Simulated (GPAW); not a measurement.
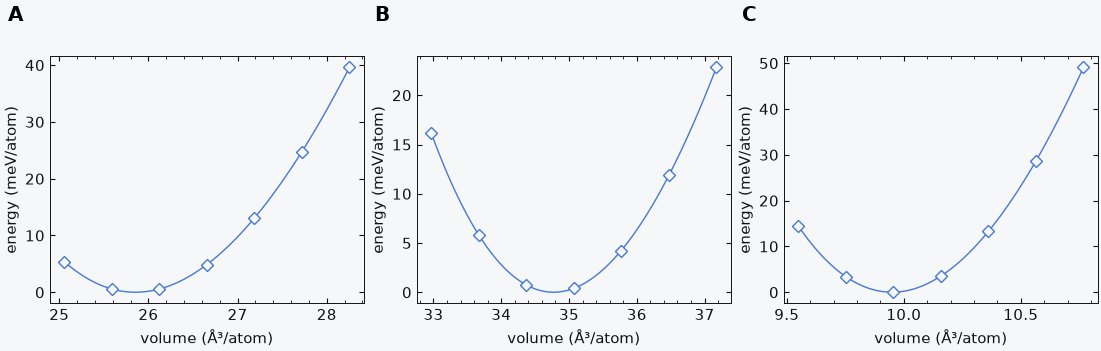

Each panel shows the energy against volume for one of these solids: Bi, R-3m (No. 166); Sb, P6_3/mmc (No. 194); TiC, Fm-3m (No. 225).

Method: PAW DFT in plane waves, on a grid or in atomic orbitals, no spin polarisation; energies at scaled volumes of the given cell, shape and fractions fixed, counted from the fit's minimum, third-order Birch-Murnaghan fit (GPAW 26.7.0). Level: PBEsol.

Match the panels to the solids.

A is Sb (energy from 0.55 meV/atom to 39.60 meV/atom, V0 25.86 Å³/atom, B0 66.4 GPa); B is Bi (energy from 0.39 meV/atom to 22.83 meV/atom, V0 34.77 Å³/atom, B0 50 GPa); C is TiC (energy from 0.00 meV/atom to 49.08 meV/atom, V0 9.95 Å³/atom, B0 268 GPa).

For Bi, limits of the calculation: spin-orbit coupling left out, heavy elements; the atomic fractions, and in a volume scan the shape, are frozen while scaling, which makes layered, chain and framework solids too stiff.

For Sb, limits of the calculation: the atomic fractions, and in a volume scan the shape, are frozen while scaling, which makes layered, chain and framework solids too stiff.

Time and hardware: 3 timed runs behind this (PBEsol equation of state; inputs of 2 atoms) needed 53 s to 2.7 min of wall time each, on 1 to 4 threads or MPI ranks of various Arm Neoverse and Intel Xeon processors. The hosts were shared with other jobs, which can slow a run.
